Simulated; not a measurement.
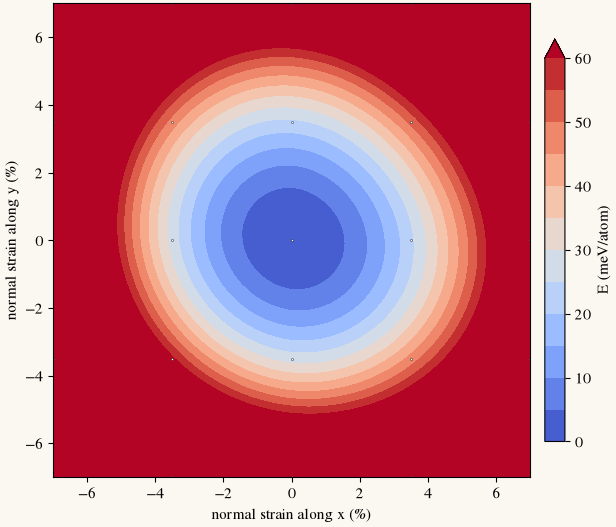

C (R-3m, No. 166; 10 atoms in the cell). The energy is mapped over two homogeneous strains (x along [1 0 0], y along [1 2 0], z along [0 0 1] of the conventional cell). The first coordinate is: normal strain along x; the second: normal strain along y. Nothing is relaxed (fractional coordinates fixed). Grid: 5 × 5 points. Points are written as (first, second). All energies are given in meV/atom relative to the lowest grid point. All numbers below come from DFT PBEsol, scalar-relativistic, plane waves, PAW. Settings: cutoff 520 eV, k-mesh 12×12×12, gaussian smearing 0.05 eV, no spin polarisation.

Drawn: filled contours, dots at the grid points, one colour for all values above the top of the scale. Between grid points the surface is interpolated.

Question: Where is the minimum, and how stiff is the crystal against these two strains (in GPa)?

Answer: The interpolated minimum is at 0.0 % and 0.0 %. Divided by the cell volume of 56.1 Å³, the second derivatives of the energy there are about 1200 GPa along the first strain and 1200 GPa along the second, with a cross term of about 102 GPa (clamped ions). Round the minimum the two coordinates are weakly coupled (coupling 0.09 in units of the two stiffnesses).

PAW datasets: the set soft_1.

Timing: the run behind this (10 atoms in its input) took 13 min on 2 threads of Arm Neoverse V1. Command: `dft run input.yaml --threads 2 --pin off --max-ram 4096MiB --backend cpu --events-out ev --progress --plain --runs-dir out`. The host was shared with other jobs. The program was a development build.
